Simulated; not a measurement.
Cell and atoms:

```
CELL_PARAMETERS angstrom
0.00000 -6.58244 0.00000
0.00000 0.00000 -3.27491
19.16488 0.00000 0.00000
ATOMIC_POSITIONS crystal
Si 0.36592 0.00000 0.80365
Si 0.36592 0.00000 0.46019
Si 0.63408 0.00000 0.36808
Si 0.63408 0.00000 0.71155
Si 0.13408 0.00000 0.28845
Si 0.13408 0.00000 0.63192
Si 0.86592 0.00000 0.19635
Si 0.86592 0.00000 0.53981
W 0.50000 0.00000 0.24240
W 0.50000 0.00000 0.58587
W 0.00000 0.00000 0.41413
W 0.00000 0.00000 0.75760
W 0.84014 0.50000 0.29731
W 0.84014 0.50000 0.64077
W 0.15986 0.50000 0.18750
W 0.15986 0.50000 0.53096
W 0.65986 0.50000 0.81250
W 0.65986 0.50000 0.46904
W 0.34014 0.50000 0.35923
W 0.34014 0.50000 0.70269
```

### What would you see if this were drawn?

The material is Si$_{2}$W$_{3}$. With Z = 4, the cell contains 8 Si, 12 W.

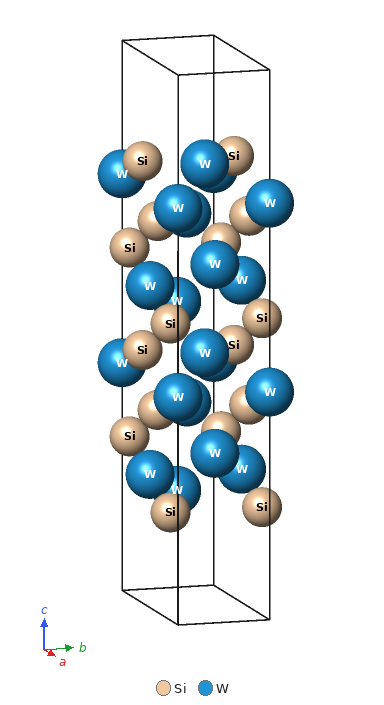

Spheres-only representation of a periodic structure, projected slightly off an axis. Lines trace the edges of the simulation cell. Colours: silicon light orange, tungsten blue.

The cell started as a structure listed in the Materials Project. The crystal was then opened or pressed together across a cut. A calculation with the program used it as input.

At this level of theory the run's own cell isn't at rest (stretched, at -4 GPa and forces up to 2.8 eV/Å), so its distances can differ from those at equilibrium, the more so the softer the solid.

The PBEsol single point behind this (20 atoms in its input) needed 1.9 min of wall time on 2 threads of Intel Xeon Platinum 8375C (Ice Lake), with a peak memory of 2.1 GiB. The command was `dft run input.yaml --threads 2 --pin off --max-ram 5120MiB --backend cpu --events-out ev --progress --plain --runs-dir out`. The host was shared, and the program was a development build.
